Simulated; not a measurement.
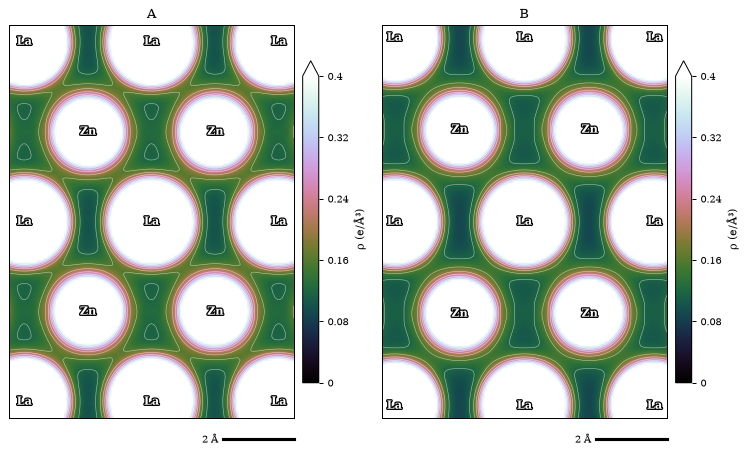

LaZn. The valence electron density of two cells that differ in size, on the (11̄0) plane of each (indices in the axes of the calculation cell), at one length scale and on one colour scale: B has 25.0 Å³ an atom and A 23.4.

All numbers below come from an electronic-structure code, DFT PBE, scalar-relativistic, plane waves, PAW.

Core electrons are frozen (PAW), and the valence fields are smoothed inside the atomic spheres.

Question: What changes from the larger cell to the smaller?

Answer: From the larger cell to the smaller, the shortest La–Zn contact goes from 3.19 to 3.12 Å, and the density at its midpoint from 0.15 to 0.17 e/Å³; the pressure goes from 3.3 to 8 GPa.

Timing: of two timed runs behind this (PBE single point; inputs of 2 atoms), the shorter took 4.7 s of wall time and the longer 5.2 s, on one thread (processor not recorded). The program was a development build.
